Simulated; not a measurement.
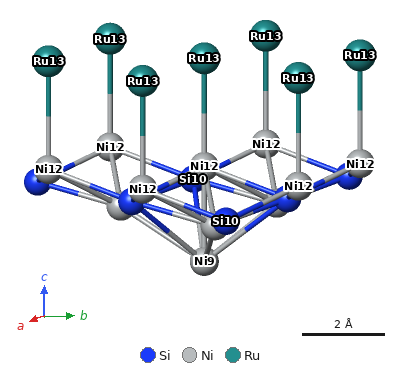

Starting structure of a slab of composition Si4Ni8Ru (cut from the P6_3/mmc phase). The picture is a ball-and-stick view of the atoms within 5.8 Å of the atom that moves most (axes of the 2 × 2 repeat of the cell, outlined in the plane, without the vacuum), seen slightly off an axis.

Case: Ru put at a top Ni site. The slab is the (0 0 1) face of SiNi2 with Ru on it. 6 atoms are held fixed.

Level of theory: DFT PBEsol, scalar-relativistic, plane waves, PAW.

Input
```yaml
crystal:
  lattice:
    - [3.8684636528, 0.0, 0.0]
    - [-1.9342318264, 3.350187797, 0.0]
    - [0.0, 0.0, 27.6047242021]
  atoms:
    - { symbol: Si, position: [0.6666666667, 0.3333333333, 0.3079183091] }
    - { symbol: Ni, position: [0.3333333333, 0.6666666667, 0.3079183091] }
    - { symbol: Ni, position: [0.0, 0.0, 0.3524485969] }
    - { symbol: Si, position: [0.3333333333, 0.6666666667, 0.3969788848] }
    - { symbol: Ni, position: [0.6666666667, 0.3333333333, 0.3969788848] }
    - { symbol: Ni, position: [0.0, 0.0, 0.4415091726] }
    - { symbol: Si, position: [0.6666666667, 0.3333333333, 0.4892114569] }
    - { symbol: Ni, position: [0.3333333333, 0.6666666667, 0.4849905028] }
    - { symbol: Ni, position: [0.0, 0.0, 0.5285162096] }
    - { symbol: Si, position: [0.3333333333, 0.6666666667, 0.5902950992] }
    - { symbol: Ni, position: [0.6666666667, 0.3333333333, 0.5734606566] }
    - { symbol: Ni, position: [0.0, 0.0, 0.6143727626] }
    - { symbol: Ru, position: [0.0, 0.0, 0.7121821079], spin: 4.0 }
basis:
  ecutwfc: 420
kpoints:
  mp_grid: { grid: [9, 9, 1] }
hamiltonian:
  xc: pbesol
scf:
  occupations: { method: gaussian, width: 0.1 }
output:
  forces: true
  eigenvalues: true
  populations: true
  write_density: true
  write_potential: true
  elf: true
  volumetric_format: npy
magnetization:
  spin_polarized: true
relax:
  adjacent_minimum: "off"
  f_tol: 0.03
  max_steps: 70
  constraints: [{ sites: [0, 1, 2, 3, 4, 5] }]
efield:
  axis: 3
  dipole_correction: true
  ramp_width: 0.04
```

Launched with:
```bash
dft run input.yaml --threads 4 --pin off --max-ram 10240MiB --backend cpu --events-out ev --progress --plain --runs-dir out
```

Where does the constrained relaxation end?

Over 5 geometry steps the energy falls by 0.628 eV per cell of the calculation. Largest force component left free by the constraints: 1.7 eV/Å at the start, 0.011 eV/Å at the end. Ru13 moves most: 0.48 Å along the normal (−c). Largest moves by element: Ru 0.48 Å, Si 0.05 Å, Ni 0.02 Å. The lattice vectors keep their values. Among the contacts that change: Ni12–Ru13 2.700 → 2.214 Å, Ni9–Si10 2.810 → 2.836 Å, Si10–Ni12 2.330 → 2.320 Å, Si10–Ni11 2.281 → 2.288 Å.

After the run, drawn alike:

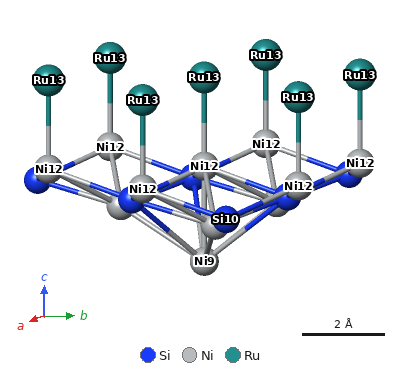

Limits of the set-up: the periodic images lie only 3.9 Å apart, so the values are limited by the cell's size.

Cost: the PBEsol relaxation behind this (13 atoms in its input) needed 3.8 min of wall time on 4 threads of Intel Xeon Platinum 8488C (Sapphire Rapids), with a peak memory of 1.6 GiB. The host was shared, and the program was a development build.
